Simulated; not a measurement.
## SiC: single-point calculation

SiC (4 atoms in the cell), computed with DFT r2SCAN, scalar-relativistic, plane waves, PAW, no spin polarisation.

The structure derives from an entry of the Crystallography Open Database. Figures and captions count atoms from 1; the log counts them from 0 in places.

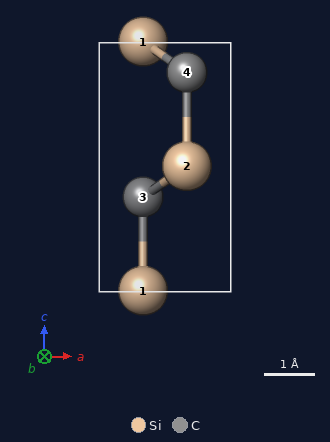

*The input geometry (ball-and-stick view of the cell of the calculation, along the b axis; atoms are numbered from 1 in the order of the input). An atom can appear more than once, as a periodic image.*

Near neighbours in the periodic cell (some may lie outside the picture): Si has 4 C at 1.88 to 1.90 Å; C has 4 Si at 1.88 to 1.90 Å.

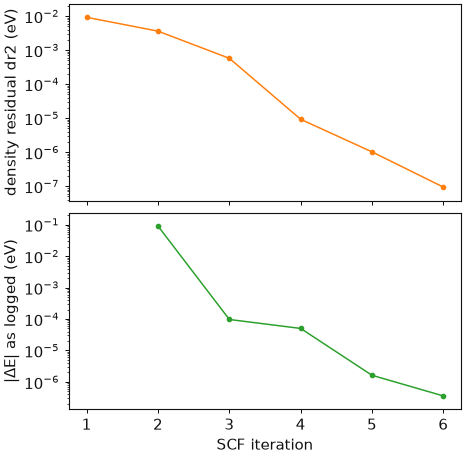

*Convergence of the self-consistent field: density residual dr2 and size of the energy change against the SCF iteration.*

The residual falls at every step.

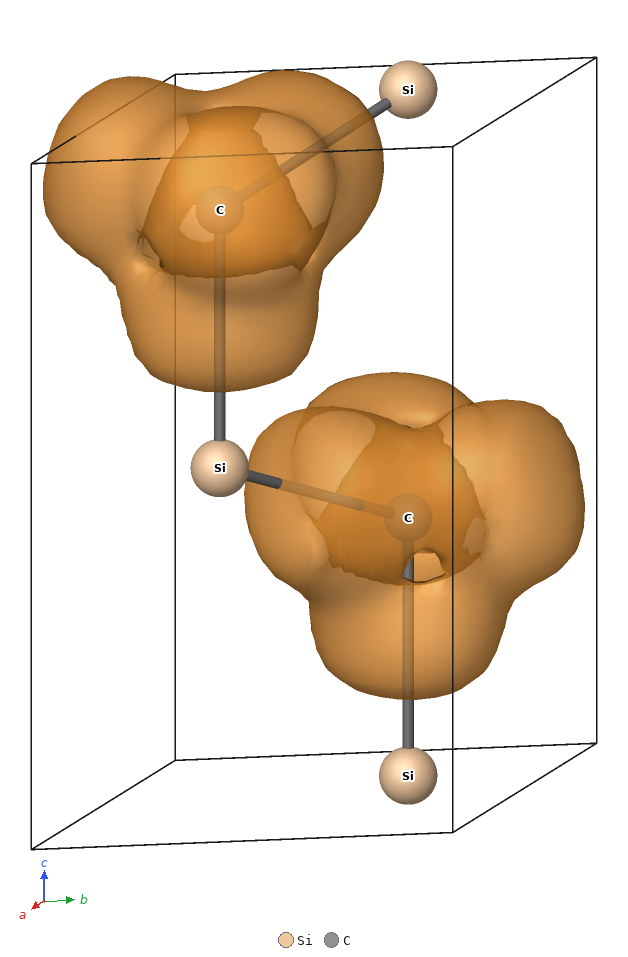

*Isosurface of the ELF at 0.7 (orange), seen slightly off an axis. Only the valence region is drawn (cores and ρ < 0.01 e/Å³ removed). Sticks mark near contacts. The outline is the cell set on symmetry axes.*

Values along some short contacts: Si–C (1.88 Å): the ELF peaks at about 0.95 between the atoms, which marks a shared electron pair. The fields are those of the smooth PAW valence density.

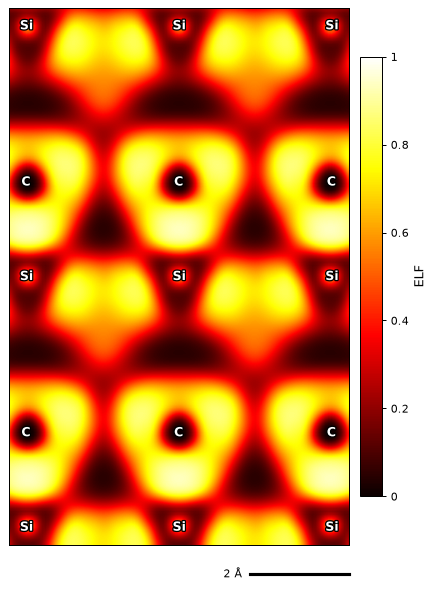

*Electron localisation function on the (100) plane of the conventional cell.*

Atoms in the plane: Si and C. Si–C (1.90 Å): the ELF peaks at about 0.95 between the atoms, which marks localised, shared-pair bonding.

These pictures come from the run below.

**The input**
```yaml
crystal:
  lattice:
    - [3.0751950059, 0.0, 0.0]
    - [-1.5375975029, 2.6631969967, 0.0]
    - [0.0, 0.0, 5.0481668544]
  atoms:
    - { symbol: Si, position: [0.3333333333, 0.6666666667, 0.0046028828] }
    - { symbol: Si, position: [0.6666666667, 0.3333333333, 0.5046028828] }
    - { symbol: C, position: [0.3333333333, 0.6666666667, 0.3803971172] }
    - { symbol: C, position: [0.6666666667, 0.3333333333, 0.8803971172] }
basis:
  ecutwfc: 500
kpoints:
  mp_grid: { grid: [12, 12, 6] }
hamiltonian:
  xc: r2scan
scf:
  occupations: { method: gaussian, width: 0.05 }
output:
  forces: true
  stress: true
  eigenvalues: true
  write_density: true
  write_potential: true
  elf: true
  volumetric_format: npy
```

Launch command:
```bash
dft run input.yaml --threads 1 --pin off --max-ram 2560MiB --backend cpu --events-out ev --progress --plain --runs-dir out
```

**The program's output**
```
Engine: dft, x86_64-unknown-linux-gnu
Pseudopotentials: kind: paw
Pseudopotential: Si, paw, valence charge 4, recommended cutoff 500 eV (meta_gga), Si.paw
Pseudopotential: C, paw, valence charge 4, recommended cutoff 500 eV (meta_gga), C.paw
Functional definition: r2SCAN
  parameter k0 = 0.174
  parameter k1 = 0.065
  parameter a1 = 4.9479
  exchange = r2scan_x(k0 = k0, k1 = k1, a1 = a1)
  correlation = r2scan_c
Crystal: 4 atoms, lattice volume = 41.344 Å³
Basis set: ecut = 500 eV, 1099 PW (Γ), exchange–correlation on 96×96×160 points (64 copies of the dense FFT grid, shifted against one another)
Bands: 12, of which v1, the nominal top of the filled ones, is band 8 counted from 1 (7 counted from 0)
Symmetry: 12 space group operations
Space group: P63mc (ITA 186), of the structure as read, at distance tolerance 3.5e-5 Å
k-points: 76 of 864 (time reversal used)
Non-local potential: Si, projectors of the file, l = 0: 2, l = 1: 2, l = 2: 2
Non-local potential: C, projectors of the file, l = 0: 2, l = 1: 2, l = 2: 1
PAW form: soft (Blöchl's): semilocal exchange-correlation on the pseudo side does not see the compensation charge
PAW frozen core: Si, regenerated for the run's functional (the file was generated under x = pbe(κ = 0.804, μ = 0.2195149727645171), c = pbe(β = 0.06672455060314922))
PAW frozen core: C, regenerated for the run's functional (the file was generated under x = pbe(κ = 0.804, μ = 0.2195149727645171), c = pbe(β = 0.06672455060314922))
PAW one-centre angular grid: Si, 302 points (default); XC on 160 Gauss nodes
PAW one-centre angular grid: C, 302 points (default); XC on 239 of its mesh's 2573 points in the sphere
Initial density: superposition of atomic densities (neutral atoms: chi_scale 0, normalization atom), corrected by the library's trained network
Initial wavefunctions: pseudopotential atomic-orbital guess
Functional: x = r2scan, c = r2scan; τ floored in thin density (d = 2e-4 eV/Å³)
SCF iter   1: F=—  HF=-1782.562099 eV  |F-HF|=—  |Δ(HF+E_count)|=         —  Δρ=5.86e-3  dr2=9.14e-3  dr2_τ=3.90e-1  ethr=1.77e-3  ⟨swp⟩=5.3  Hψ=6063  notcnv=0
preconditioner: auto → none  [insulator: Δε(μ)=2.619 eV  Ē_g=12.758 eV  σ=0.050 eV  W_gap=1.00  n_scr=2 (ndim 8)  ℏωp=23.1 eV  f_vac=0.000  D(μ)=0.00/eV (n_scr^D=0)  ε∞_Penn≈4.3]
SCF iter   2: F=—  HF=-1782.651876 eV  |F-HF|=—  |Δ(HF+E_count)|=   8.98e-2  Δρ=4.02e-3  dr2=3.59e-3  dr2_τ=6.57e-5  ethr=5.71e-5  ⟨swp⟩=2.0  Hψ=2435  notcnv=0
SCF iter   3: F=—  HF=-1782.651779 eV  |F-HF|=—  |Δ(HF+E_count)|=   9.65e-5  Δρ=1.25e-3  dr2=5.71e-4  dr2_τ=1.03e-5  ethr=2.24e-5  ⟨swp⟩=2.0  Hψ=1759  notcnv=0
SCF iter   4: F=—  HF=-1782.651829 eV  |F-HF|=—  |Δ(HF+E_count)|=   5.01e-5  Δρ=1.84e-4  dr2=9.23e-6  dr2_τ=2.66e-6  ethr=3.57e-6  ⟨swp⟩=2.1  Hψ=1473  notcnv=0
SCF iter   5: F=—  HF=-1782.651828 eV  |F-HF|=—  |Δ(HF+E_count)|=   1.62e-6  Δρ=6.30e-5  dr2=1.02e-6  dr2_τ=4.01e-8  ethr=5.77e-8  ⟨swp⟩=2.0  Hψ=1480  notcnv=0
SCF iter   6: F=-1782.651828 eV  HF=-1782.651828 eV  |F-HF|=1.24e-8  |Δ(HF+E_count)|=   3.58e-7  Δρ=1.88e-5  dr2=9.42e-8  dr2_τ=1.11e-9  ethr=6.25e-10  ⟨swp⟩=6.4  Hψ=5796  notcnv=0
SCF 1 converged in 6 iterations: F = -1782.651828 eV  dr2 = 9.42e-8
  greatest PAW one-centre occupation: 0.659 electrons in one spin orbital (limit 2), on the C atom at site 3 (counted from 0), in its partial waves of l = 0
SCF converged after 6 iterations
Free energy (F): -1782.651828 eV
Harris-Foulkes:  -1782.651828 eV  (|F-HF|=1.24e-8)
Internal energy: -1782.651828 eV  (E = F + TS)
E sigma→0 (E₀):  -1782.651828 eV
Fermi energy:    10.852477 eV
--- Per-component energies (eV) ---
  E_band       = 51.189986
  E_kinetic    = 272.232829
  E_local      = -208.949548  (includes V_loc(G=0)·N_el)
  E_nonlocal   = 100.685214
  E_hartree    = 65.866583
  E_xc         = -202.786414
  E_vxc        = -237.382087  (∫ρ·V_xc dr)
  E_paw        = -1240.569500  (= ΣΔE_a)
  E_vpaw       = -18.274418  (= ΣTr[D̂ρ^β])
  E_aug_tail   = 0.000016  (compensation charges beyond the density's cutoff)
  E_vtau       = 11.142489  (kinetic-family band-sum trace: ∫τ·v_τ [+ j·A + Jᵃ·Aᵃ] dr)
  E_ewald      = -568.928595
  E_core_change = -0.202413  (= ΣΔE_core)
  E_smearing   = -0.000000  (= −TS)
  E_closure    = -0.000000  (closes the sum)
  Σ components = -1782.651828   (vs F -1782.651828, Δ=0.00e0)
--- Forces (eV/Å), atoms counted from 1 ---
  atom   1  Si     0.00000000    -0.00000000    -0.00037137
  atom   2  Si    -0.00000000     0.00000000    -0.00037137
  atom   3  C     -0.00000000    -0.00000000     0.00035681
  atom   4  C      0.00000000     0.00000000     0.00035681
  max |Σ_I F_I| component: 2.91e-5 eV/Å
--- Stress (GPa, compression-positive) ---
        0.028571       0.000000      -0.000000
        0.000000       0.028571      -0.000000
       -0.000000      -0.000000       0.012511
  P = ⅓ Tr σ = 0.0232 GPa (0.232 kbar)
--- Band table (eV; the first three rows and the last of 76) ---
  k-point 0: bands = ["-6.8290", "-3.2013", "0.5331", "8.1442", "8.1442", "9.4136", "9.5268", "9.5268", "14.8933", "16.2765", "16.7182", "16.7182"]
  k-point 1: bands = ["-6.6883", "-3.7325", "1.2947", "8.2239", "8.2239", "8.6460", "9.4189", "9.4189", "15.0232", "16.7618", "16.7618", "16.8584"]
  k-point 2: bands = ["-6.2707", "-4.7002", "2.9384", "6.9147", "8.4497", "8.4497", "9.1368", "9.1368", "15.4058", "16.7741", "16.9668", "16.9668"]
  k-point 75: bands = ["-1.9740", "-1.9740", "1.5333", "1.5333", "3.7003", "3.7003", "7.7065", "7.7065", "15.1110", "15.1110", "16.0834", "16.0834"]
```

**Results in brief**

| quantity | value |
| --- | --- |
| outcome | converged |
| space group (tolerance 0.01 Å) | P6₃mc (186) |
| electrons treated | 16 |
| free energy | −1782.6518 eV |
| Fermi energy | 10.852 eV |
| gap on the k-point mesh | 2.65 eV |
| pressure | 0.02 GPa |
| largest force (length of the vector) | under 0.001 eV/Å |
| hardware | 1 thread of Intel Xeon @ 2.50GHz (Skylake/Cascade Lake), 189 GiB of memory available, shared host |
| wall time | 16 s |
| peak memory | 0.46 GiB |
